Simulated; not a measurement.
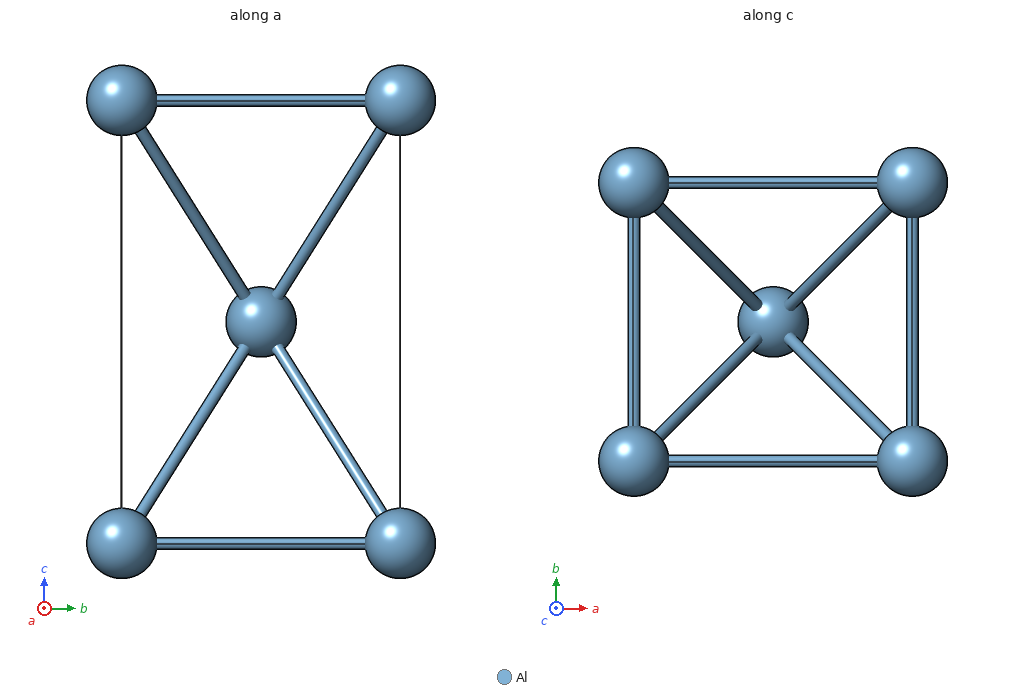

The crystal in a ball-and-stick representation, seen along the a axis and along the c axis. The lines enclose the conventional unit cell; boundary atoms appear with their images.

Al, space group I4/mmm (No. 139), a = 2.75 Å, b = 2.75 Å, c = 4.37 Å, α = 90.00°, β = 90.00°, γ = 90.00°.

Electronic-structure method: DFT PBEsol, scalar-relativistic, plane waves, PAW. Parameters: 420 eV cutoff, k-points about 0.14 Å⁻¹ apart, Gaussian smearing of 0.15 eV, no spin polarisation.

Question: How large a gap does the method give, if there is one?

Answer: No gap: in this calculation bands cross the Fermi level.

Question: What is the computed pressure?

Answer: The computed pressure is -0.5 GPa (stretched: it would shrink). The stress isn't hydrostatic: its largest component is 5.4 GPa in size.

The initial geometry was a structure as deposited in the Crystallography Open Database. The cell was then strained or its atoms displaced on purpose. It was run through an electronic-structure code as a DFT input.

Time and hardware: the PBEsol single point behind this took 8.7 s of wall time on one thread of Arm Neoverse N1, with a peak memory of 0.34 GiB. Command: `dft run input.yaml --threads 1 --pin off --max-ram 2560MiB --backend cpu --events-out ev --progress --plain --runs-dir out`. The host was shared, and the program was a development build.
